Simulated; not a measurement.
**Single-point calculation of TaN (part 3 of 3)**

Continued. System: TaN (P6₃mc, 8 atoms in the cell). Method: DFT PBE+U, scalar-relativistic, plane waves, PAW, Ueff = 2 eV on Ta atom 1 d; Ueff = 2 eV on Ta atom 2 d; Ueff = 2 eV on Ta atom 5 d; Ueff = 2 eV on Ta atom 6 d, spin-polarised; cutoff 420 eV, 7×7×4 k-mesh, Gaussian smearing of 0.05 eV, collinear spins. The structure derives from an entry of the Crystallography Open Database. It belongs to a series of runs on one base structure; here: antiferromagnetic start, free.

Geometry of the input (Å; fractional positions):
```
3.0500  0.0000  0.0000
-3.0500  5.2828  0.0000
0.0000  0.0000  4.9400
Ta 0.3333  0.3333  0.0000
Ta 0.6667  0.1667  0.5000
N  0.3333  0.3333  0.3850
N  0.6667  0.1667  0.8850
Ta 0.3333  0.8333  0.0000
Ta 0.6667  0.6667  0.5000
N  0.3333  0.8333  0.3850
N  0.6667  0.6667  0.8850
```

Output, continued
```
--- Occupation matrices: 4 shells (run DFT+U table (all-electron-ortho-atomic); ε = 8.86e-4) ---
  Ta0 d_5D: site group C3v (3m); on the run's cell Cs (m)
  Ta0 d_5D up     Tr n = 2.0204  λ = 0.352 0.354 0.421 0.446 0.447  [xz 0.72 (E 1.00) E(1.00)/A''(1.00) | yz 0.73 (E 1.00) E(1.00)/A'(1.00) | z2 1.00 (T2 1.00) A1(1.00)/A'(1.00) | 2× x2-y2 0.36 (T2 1.00) E(1.00)/A'(0.50)]
  Ta0 d_5D dn     Tr n = 2.0204  λ = 0.352 0.354 0.421 0.446 0.447  [xz 0.72 (E 1.00) E(1.00)/A''(1.00) | yz 0.73 (E 1.00) E(1.00)/A'(1.00) | z2 1.00 (T2 1.00) A1(1.00)/A'(1.00) | 2× x2-y2 0.36 (T2 1.00) E(1.00)/A'(0.50)]
  specified occupation → Ta0 d_5D up: matrix, ‖Δ‖_F = 0.9650, Tr Δ = -0.0204, displaced = 1.0573, d_λ = 0.9650; orbital distance = 0.0018
  specified occupation → Ta0 d_5D dn: matrix, ‖Δ‖_F = 0.8641, Tr Δ = -1.9204, displaced = 0.9602, d_λ = 0.8641; orbital distance = 0.0000
  Ta1 d_5D: site group C3v (3m); on the run's cell Cs (m)
  Ta1 d_5D up     Tr n = 2.0204  λ = 0.352 0.354 0.421 0.446 0.447  [xz 0.72 (E 1.00) E(1.00)/A''(1.00) | yz 0.73 (E 1.00) E(1.00)/A'(1.00) | z2 1.00 (T2 1.00) A1(1.00)/A'(1.00) | 2× x2-y2 0.36 (T2 1.00) E(1.00)/A'(0.50)]
  Ta1 d_5D dn     Tr n = 2.0204  λ = 0.352 0.354 0.421 0.446 0.447  [xz 0.72 (E 1.00) E(1.00)/A''(1.00) | yz 0.73 (E 1.00) E(1.00)/A'(1.00) | z2 1.00 (T2 1.00) A1(1.00)/A'(1.00) | 2× x2-y2 0.36 (T2 1.00) E(1.00)/A'(0.50)]
  specified occupation → Ta1 d_5D up: matrix, ‖Δ‖_F = 0.8641, Tr Δ = -1.9204, displaced = 0.9602, d_λ = 0.8641; orbital distance = 0.0000
  specified occupation → Ta1 d_5D dn: matrix, ‖Δ‖_F = 0.9650, Tr Δ = -0.0204, displaced = 1.0573, d_λ = 0.9650; orbital distance = 0.0018
  Ta4 d_5D: site group C3v (3m); on the run's cell Cs (m)
  Ta4 d_5D up     Tr n = 2.0204  λ = 0.352 0.354 0.421 0.446 0.447  [xz 0.72 (E 1.00) E(1.00)/A''(1.00) | yz 0.73 (E 1.00) E(1.00)/A'(1.00) | z2 1.00 (T2 1.00) A1(1.00)/A'(1.00) | 2× x2-y2 0.36 (T2 1.00) E(1.00)/A'(0.50)]
  Ta4 d_5D dn     Tr n = 2.0204  λ = 0.352 0.354 0.421 0.446 0.447  [xz 0.72 (E 1.00) E(1.00)/A''(1.00) | yz 0.73 (E 1.00) E(1.00)/A'(1.00) | z2 1.00 (T2 1.00) A1(1.00)/A'(1.00) | 2× x2-y2 0.36 (T2 1.00) E(1.00)/A'(0.50)]
  specified occupation → Ta4 d_5D up: matrix, ‖Δ‖_F = 0.9650, Tr Δ = -0.0204, displaced = 1.0573, d_λ = 0.9650; orbital distance = 0.0018
  specified occupation → Ta4 d_5D dn: matrix, ‖Δ‖_F = 0.8641, Tr Δ = -1.9204, displaced = 0.9602, d_λ = 0.8641; orbital distance = 0.0000
  Ta5 d_5D: site group C3v (3m); on the run's cell Cs (m)
  Ta5 d_5D up     Tr n = 2.0204  λ = 0.352 0.354 0.421 0.446 0.447  [xz 0.72 (E 1.00) E(1.00)/A''(1.00) | yz 0.73 (E 1.00) E(1.00)/A'(1.00) | z2 1.00 (T2 1.00) A1(1.00)/A'(1.00) | 2× x2-y2 0.36 (T2 1.00) E(1.00)/A'(0.50)]
  Ta5 d_5D dn     Tr n = 2.0204  λ = 0.352 0.354 0.421 0.446 0.447  [xz 0.72 (E 1.00) E(1.00)/A''(1.00) | yz 0.73 (E 1.00) E(1.00)/A'(1.00) | z2 1.00 (T2 1.00) A1(1.00)/A'(1.00) | 2× x2-y2 0.36 (T2 1.00) E(1.00)/A'(0.50)]
  specified occupation → Ta5 d_5D up: matrix, ‖Δ‖_F = 0.8641, Tr Δ = -1.9204, displaced = 0.9602, d_λ = 0.8641; orbital distance = 0.0000
  specified occupation → Ta5 d_5D dn: matrix, ‖Δ‖_F = 0.9650, Tr Δ = -0.0204, displaced = 1.0573, d_λ = 0.9650; orbital distance = 0.0018
  Tr n, λ and their labels are of the run-group-symmetrised matrices; stabiliser: 16 of 16 elements of G0×{1,Θ} (closed), max defect 3.7e-6 at τ = 1.9e-4
```

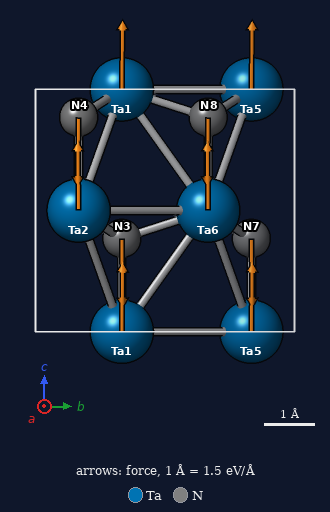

**Figure 1.** Forces on the atoms as orange arrows (ball-and-stick view of the cell of the calculation, along the a axis; atoms are numbered from 1 in the order of the input). The largest act on all 4 N atoms (2.17 eV/Å); all 4 Ta atoms (2.17 eV/Å). The geometry is not a stationary point of this energy.

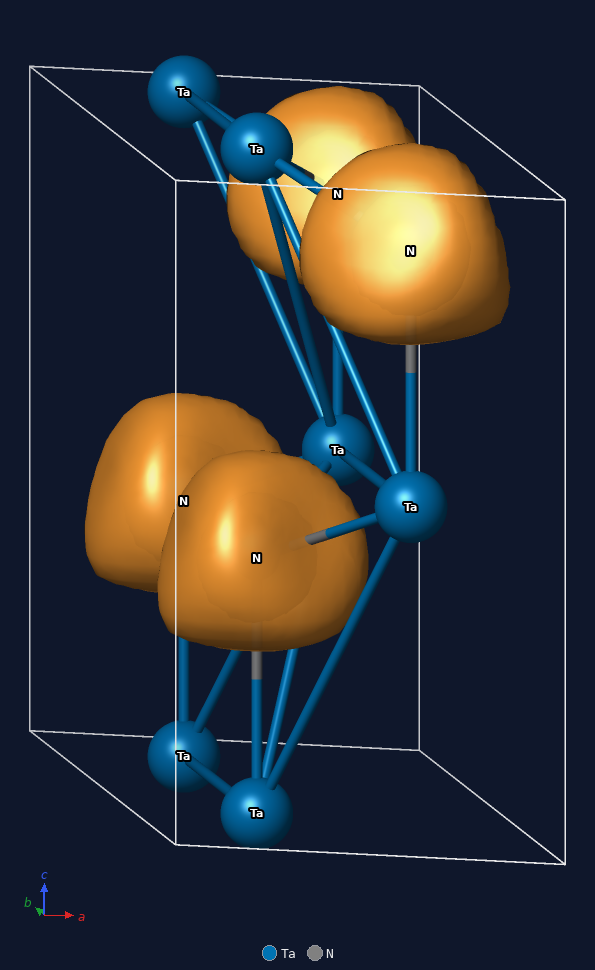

**Figure 2.** Isosurface of the electron localisation function at 0.7 (orange), seen slightly off an axis. Core shells and regions of very low density are left out. Sticks mark near contacts. The outline is the calculation cell. Profiles from the grid: Ta–N (1.85 Å): the ELF peaks at about 0.80 in the valence shell of N, 0.6 Å from its nucleus, and drops to about 0.30 between the two atoms. Ta–Ta (3.03 Å): the ELF is about 0.45 at the midpoint; no shared electron pair. The plotted fields are those of the smooth pseudo-waves, so they aren't physical inside the PAW spheres.

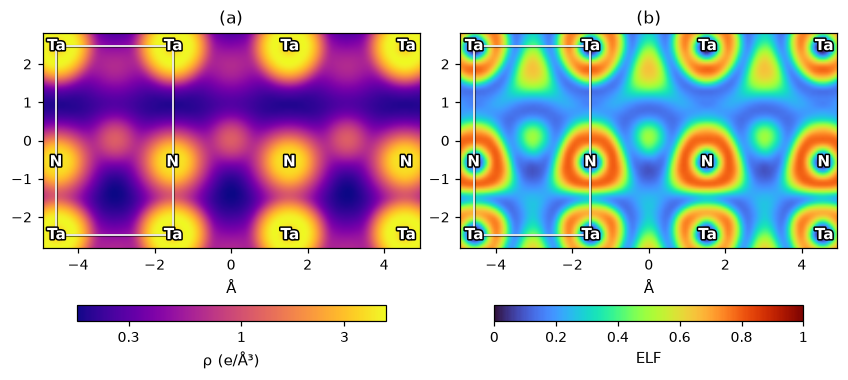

**Figure 3.** (a) valence electron density; (b) electron localisation function on the (010) plane of the calculation cell. The plane passes through Ta and N nuclei. Ta–Ta (3.05 Å): ρ at the midpoint is about 0.44 e/Å³; the ELF is about 0.45 at the midpoint; no localised pair between them. Ta–N (1.90 Å): ρ at the midpoint is about 1.2 e/Å³; the ELF peaks at about 0.80 in the valence shell of N, 0.6 Å from its nucleus, and drops to about 0.30 between the two atoms (no shared pair; the contact is polar). Away from the nuclei the density in this plane falls to 0.17 e/Å³ at its lowest. The strong features right at Ta lie inside the PAW spheres (semicore, d or f shells) and say nothing about bonding.

Key numbers

```tsv
quantity	value
outcome	converged
space group (tolerance 0.01 Å)	P6₃mc (186)
electrons treated	72
free energy	−41250.3560 eV
Fermi energy	22.844 eV
gap on the k-point mesh	none (metallic)
net moment of the cell	0.00 μB
integrated absolute moment	0.00 μB
pressure	139.01 GPa
largest force (length of the vector)	2.170 eV/Å
wall time	29 s (CPU time 1.9 min)
peak memory	0.71 GiB
```

Notes

The program warns: starting moments were lost or changed; the typed occupations were not kept. Spin–orbit coupling is left out, which matters for Ta. The cell is under a pressure of 139 GPa at this level, so it is not at its volume of zero pressure.

Hardware: 4 threads of Arm Neoverse V2. The host was shared, and the program was a development build.
